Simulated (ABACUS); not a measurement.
GaSb: geometry relaxation (part 1 of 2)

The run: geometry relaxation of GaSb (F-43m, 2 atoms in the cell). Method and program: Kohn-Sham DFT of a periodic cell, HLE16, unnamed-code NC PBE, no spin polarisation (ABACUS 3.10.1).

The structure derives from an entry of the Crystallography Open Database.

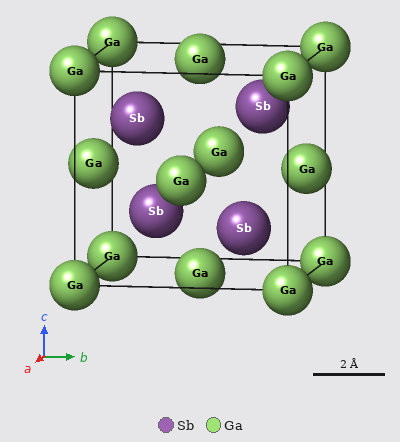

*The input geometry (spheres-only view of the cell 4 times as large as that of the calculation, set on its symmetry axes, seen slightly off an axis).*

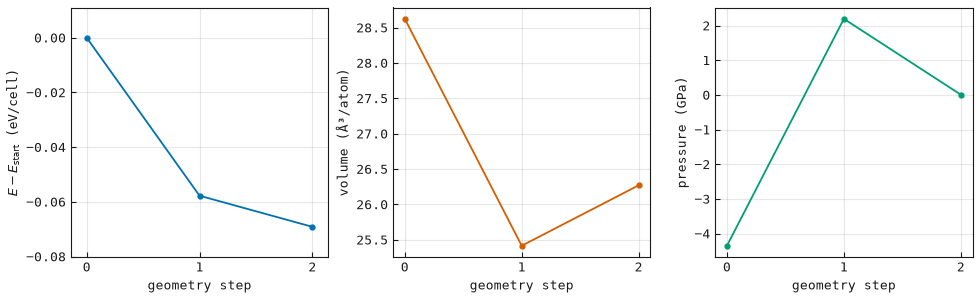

*Progress of the relaxation, step by step (steps are counted from 0).*

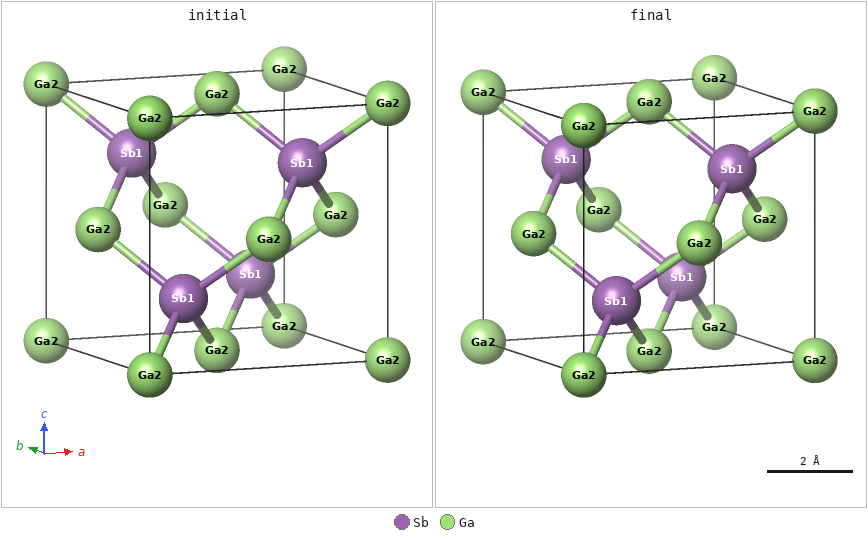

*Before (left) and after (right) the relaxation, at one scale (ball-and-stick view of the cell 4 times as large as that of the calculation, set on its symmetry axes, seen slightly off an axis).*

Over 2 geometry steps the energy falls by 69.1 meV per cell of the calculation. All forces vanish by symmetry, so only the cell relaxes. Pressure: −4.35 GPa at the start and 0.01 GPa at the end. No atom moves by more than 0.005 Å relative to the cell. The drawn cell changes as follows: a = b = c 6.118 → 5.945 Å (−2.8 %); the volume changes by −8.2 %. Among the contacts that change: Sb1–Ga2 2.649 → 2.574 Å. The space group stays F-43m (No. 216). (Atoms are counted from 1 in the order of the input.)

The input and output of the run follow.

### Input file
```
INPUT_PARAMETERS
suffix              GaSb
calculation         cell-relax
basis_type          pw
pseudo_dir          ./
symmetry            1
dft_functional      GGA_XC_HLE16
ecutwfc             81
pseudo_rcut         10
nspin               1
nbands              18
ks_solver           dav
smearing_method     fd
smearing_sigma      0.00367493
scf_thr             1e-08
scf_nmax            100
mixing_type         broyden
mixing_beta         0.7
cal_force           1
cal_stress          1
relax_nmax          60
force_thr_ev        0.005
relax_method        cg
out_stru            1
stress_thr          1
kpar                4
```

### File STRU
```
ATOMIC_SPECIES
Sb 121.7600 Sb.upf
Ga 69.7230 Ga.upf

LATTICE_CONSTANT
1.8897261246

LATTICE_VECTORS
0.0000000000 3.0590000000 3.0590000000
3.0590000000 0.0000000000 3.0590000000
3.0590000000 3.0590000000 0.0000000000

ATOMIC_POSITIONS
Cartesian

Sb
0.0
1
4.5885000000 4.5885000000 4.5885000000 1 1 1

Ga
0.0
1
0.0000000000 0.0000000000 0.0000000000 1 1 1
```

### File KPT
```
K_POINTS
0
Gamma
6 6 6 0 0 0
```

Launched with:
```bash
OMP_NUM_THREADS=1 mpirun -np 4 abacus > log
```

### What the program printed
```
ABACUS v3.10.1

               Atomic-orbital Based Ab-initio Computation at UStc

 ------------------------------------------------------------------------------------

 READING GENERAL INFORMATION
                           global_out_dir = OUT.GaSb/
                           global_in_card = INPUT
                               pseudo_dir = ./
                              orbital_dir =
                                    DSIZE = 4
                                    GSIZE = 1

 READING UNITCELL INFORMATION
                                    ntype = 2
                  lattice constant (Bohr) = 1.88973
              lattice constant (Angstrom) = 1

 READING ATOM TYPE 1
                               atom label = Sb
                      L=0, number of zeta = 1
                      L=1, number of zeta = 1
                      L=2, number of zeta = 1
             number of atom for this type = 1

 READING ATOM TYPE 2
                               atom label = Ga
                      L=0, number of zeta = 1
                      L=1, number of zeta = 1
                      L=2, number of zeta = 1
             number of atom for this type = 1

                        TOTAL ATOM NUMBER = 2
CARTESIAN COORDINATES ( UNIT =       1.889726124600 Bohr ).
    atom                   x                   y                   z     mag                  vx                  vy                  vz
tauc_Sb1            4.5885000000        4.5885000000        4.5885000000  0.0000        0.0000000000        0.0000000000        0.0000000000
tauc_Ga1            0.0000000000        0.0000000000        0.0000000000  0.0000        0.0000000000        0.0000000000        0.0000000000

                          Volume (Bohr^3) = 386.336
                             Volume (A^3) = 57.249

 Lattice vectors: (Cartesian coordinate: in unit of a_0)
                   +0              +3.059              +3.059
               +3.059                  +0              +3.059
               +3.059              +3.059                  +0
 Reciprocal vectors: (Cartesian coordinate: in unit of 2 pi/a_0)
            -0.163452           +0.163452           +0.163452
            +0.163452           -0.163452           +0.163452
            +0.163452           +0.163452           -0.163452
 The esolver type has been set to : ksdft_pw

                PAO radial cut off (Bohr) = 10

 Read in pseudopotential file is Sb.upf
                     pseudopotential type = NC
          exchange-correlation functional = PBE
                 nonlocal core correction = 1
                        valence electrons = 15
                                     lmax = 3
                           number of zeta = 3
                     number of projectors = 10
                           L of projector = 0
                           L of projector = 0
                           L of projector = 0
                           L of projector = 1
                           L of projector = 1
                           L of projector = 1
                           L of projector = 2
                           L of projector = 2
                           L of projector = 3
                           L of projector = 3
 XC functional updated to : GGA_XC_HLE16
          exchange-correlation functional = GGA_XC_HLE16
                PAO radial cut off (Bohr) = 10

 Read in pseudopotential file is Ga.upf
                     pseudopotential type = NC
          exchange-correlation functional = PBE
                 nonlocal core correction = 1
                        valence electrons = 13
                                     lmax = 2
                           number of zeta = 3
                     number of projectors = 6
                           L of projector = 0
                           L of projector = 0
                           L of projector = 1
                           L of projector = 1
                           L of projector = 2
                           L of projector = 2
 XC functional updated to : GGA_XC_HLE16
          exchange-correlation functional = GGA_XC_HLE16
     initial pseudo atomic orbital number = 18

 SETUP THE ELECTRONS NUMBER
            electron number of element Sb = 15
      total electron number of element Sb = 15
            electron number of element Ga = 13
      total electron number of element Ga = 13
            AUTOSET number of electrons:  = 28
                           occupied bands = 14
                                   NBANDS = 18
                                   NLOCAL = 18

%%%%%%%%%%%%%%%%%%%%%%%%%%%%%%%%%%%%%%%%%%%%%%%%%%%%%%%%%%%%%%%%%%%%%%%%%%%%%%%%%%%%%%%%%%%%%%%%%%%%%%%%%%
 Warning: the number of valence electrons in pseudopotential > 5 for Sb: [Kr] 4d10 5s2 5p3
 Warning: the number of valence electrons in pseudopotential > 3 for Ga: [Ar] 3d10 4s2 4p1
 Pseudopotentials with additional electrons can yield (more) accurate outcomes, but may be less efficient.
 If you're confident that your chosen pseudopotential is appropriate, you can safely ignore this warning.
%%%%%%%%%%%%%%%%%%%%%%%%%%%%%%%%%%%%%%%%%%%%%%%%%%%%%%%%%%%%%%%%%%%%%%%%%%%%%%%%%%%%%%%%%%%%%%%%%%%%%%%%%%

 SETUP THE PLANE WAVE BASIS
 energy cutoff for charge/potential (unit:Ry) = 324
            fft grid for charge/potential = [ 48, 48, 48 ]
                        fft grid division = [ 1, 1, 1 ]
        big fft grid for charge/potential = [ 48, 48, 48 ]
                                     nbxx = 110592
                                     nrxx = 110592

 SETUP PLANE WAVES FOR CHARGE/POTENTIAL
                    number of plane waves = 38157
                         number of sticks = 1495

 PARALLEL PW FOR CHARGE/POTENTIAL
     PROC   COLUMNS(POT)             PW
        1           1495          38157
 --------------- sum -------------------
        1           1495          38157
                            number of |g| = 368
                                  max |g| = 29.2814
                                  min |g| = 0

----------- Double Check Mixing Parameters Begin ------------
mixing_type: broyden
mixing_beta: 0.7
mixing_gg0: 1
mixing_gg0_min: 0.1
mixing_ndim: 8
----------- Double Check Mixing Parameters End ------------

 LATTICE VECTORS: (CARTESIAN COORDINATE: IN UNIT OF A0)
                   +0              +3.059              +3.059
               +3.059                  +0              +3.059
               +3.059              +3.059                  +0
                       right hand lattice = 1
                                   NORM_A = 4.32608
                                   NORM_B = 4.32608
                                   NORM_C = 4.32608
                           ALPHA (DEGREE) = 60
                           BETA  (DEGREE) = 60
                           GAMMA (DEGREE) = 60

 The lattice vectors have been changed (STRU_SIMPLE.cif)

(for optimal symmetric configuration:)
                             BRAVAIS TYPE = 3
                     BRAVAIS LATTICE NAME = 03. Cubic F (face-centered)
                                    ibrav = 3
                                    IBRAV = 3
                                  BRAVAIS = FACE CENTERED CUBIC
                       LATTICE CONSTANT A = 6.118
Original cell was already a primitive cell.
                        ROTATION MATRICES = 48
              PURE POINT GROUP OPERATIONS = 24
                   SPACE GROUP OPERATIONS = 24
                                       C2 = 3
                                       C3 = 8
                                       C4 = 0
                                       C6 = 0
                                       S1 = 6
                                       S3 = 0
                                       S4 = 6
                                       S6 = 0
                              POINT GROUP = T_d
                                       C2 = 3
                                       C3 = 8
                                       C4 = 0
                                       C6 = 0
                                       S1 = 6
                                       S3 = 0
                                       S4 = 6
                                       S6 = 0
               POINT GROUP IN SPACE GROUP = T_d

 SETUP K-POINTS
                                    nspin = 1
                   Input type of k points = Monkhorst-Pack(Gamma)
                                   nkstot = 216
                       right hand lattice = 1
(for reciprocal lattice: )
                             BRAVAIS TYPE = 2
                     BRAVAIS LATTICE NAME = 02. Cubic I (body-centered)
                                    ibrav = 2
                       right hand lattice = 1
(for k-lattice: )
                             BRAVAIS TYPE = 2
                     BRAVAIS LATTICE NAME = 02. Cubic I (body-centered)
                                    ibrav = 2
                       right hand lattice = 1
                        ROTATION MATRICES = 48
                               nkstot_ibz = 16
K-POINTS REDUCTION ACCORDING TO SYMMETRY
     IBZ    DIRECT_X    DIRECT_Y    DIRECT_Z  WEIGHT  ibz2bz
       1  0.00000000  0.00000000  0.00000000  0.0046       0
       2  0.16666667  0.16666667  0.16666667  0.0370       1
       3  0.33333333  0.33333333  0.33333333  0.0370       2
       4  0.50000000  0.50000000  0.50000000  0.0185       3
       5  0.16666667  0.16666667  0.00000000  0.0278       7
       6  0.33333333  0.33333333  0.16666667  0.1111       8
       7  0.50000000  0.50000000  0.33333333  0.1111       9
       8  0.50000000  0.33333333  0.33333333  0.1111      10
       9  0.33333333  0.16666667  0.16666667  0.0556      11
      10  0.33333333  0.33333333  0.00000000  0.0278      14
      11  0.50000000  0.50000000  0.16666667  0.1111      15
      12 -0.33333333  0.33333333  0.33333333  0.0556      16
      13  0.50000000  0.50000000  0.00000000  0.0139      21
      14  0.50000000  0.33333333  0.16666667  0.1111      51
      15  0.50000000  0.33333333 -0.33333333  0.1111      52
      16  0.50000000  0.33333333 -0.16666667  0.0556      58

                               nkstot now = 16
[... K-POINTS DIRECT COORDINATES: 16 rows ...]

           k-point number in this process = 4
       minimum distributed K point number = 4
[... stars of the k points ...]

[... K-POINTS CARTESIAN COORDINATES: 4 rows ...]

[... K-POINTS DIRECT COORDINATES: 4 rows ...]

 SETUP PLANE WAVES FOR WAVE FUNCTIONS
     energy cutoff for wavefunc (unit:Ry) = 81
              fft grid for wave functions = [ 48, 48, 48 ]
                    number of plane waves = 5577
                         number of sticks = 421

 PARALLEL PW FOR WAVE FUNCTIONS
     PROC   COLUMNS(POT)             PW
        1            421           5577
 --------------- sum -------------------
        1            421           5577

 SETUP NONLOCAL PSEUDOPOTENTIALS IN PLANE WAVE BASIS
 Sb non-local projectors:
 projector 1 L=0
 projector 2 L=0
 projector 3 L=0
 projector 4 L=1
 projector 5 L=1
 projector 6 L=1
 projector 7 L=2
 projector 8 L=2
 projector 9 L=3
 projector 10 L=3
 Ga non-local projectors:
 projector 1 L=0
 projector 2 L=0
 projector 3 L=1
 projector 4 L=1
 projector 5 L=2
 projector 6 L=2
      TOTAL NUMBER OF NONLOCAL PROJECTORS = 54

 Init Non-Local PseudoPotential table :
 Init Non-Local-Pseudopotential done.

                                     npwx = 4768

 Make real space PAO into reciprocal space.
       max mesh points in Pseudopotential = 1001
     dq(describe PAO in reciprocal space) = 0.01
                                    max q = 1808

 number of pseudo atomic orbitals for Sb is 3
WARNING: norm of atomic wavefunction # 3 of atomic type Sb is 0.999907, renormalized

 number of pseudo atomic orbitals for Ga is 3
WARNING: norm of atomic wavefunction # 2 of atomic type Ga is 0.999997, renormalized
WARNING: norm of atomic wavefunction # 3 of atomic type Ga is 0.998668, renormalized

 -------------------------------------------
 STEP OF RELAXATION : 1
 -------------------------------------------
                                 init_chg = atomic

 PW ALGORITHM --------------- ION=   1  ELEC=   1--------------------------------

 Notice: Threshold on eigenvalues was too large.
 hsover_error=0.28 > DRHO=0.26741
 Origin diag ethr = 0.01
 New diag ethr = 0.000955036

 Density error is 0.268689016565
                          Error Threshold = 0.000955035907689
----------------------------------------------------------
     Energy           Rydberg                 eV
----------------------------------------------------------
 E_KohnSham     -366.7524597359      -4989.9232079239
 E_Harris       -360.3814487924      -4903.2411570723
 E_Fermi        0.3825808246         5.2052791598
----------------------------------------------------------

 PW ALGORITHM --------------- ION=   1  ELEC=   2--------------------------------

 Density error is 0.00669962717355
                          Error Threshold = 0.000959603630591
----------------------------------------------------------
     Energy           Rydberg                 eV
----------------------------------------------------------
 E_KohnSham     -366.7972915195      -4990.5331756321
 E_Harris       -366.3525261151      -4984.4818318598
 E_Fermi        0.4520647975         6.1506571114
----------------------------------------------------------

 PW ALGORITHM --------------- ION=   1  ELEC=   3--------------------------------

 Density error is 0.00130075468077
                          Error Threshold = 2.39272399055e-05
----------------------------------------------------------
     Energy           Rydberg                 eV
```
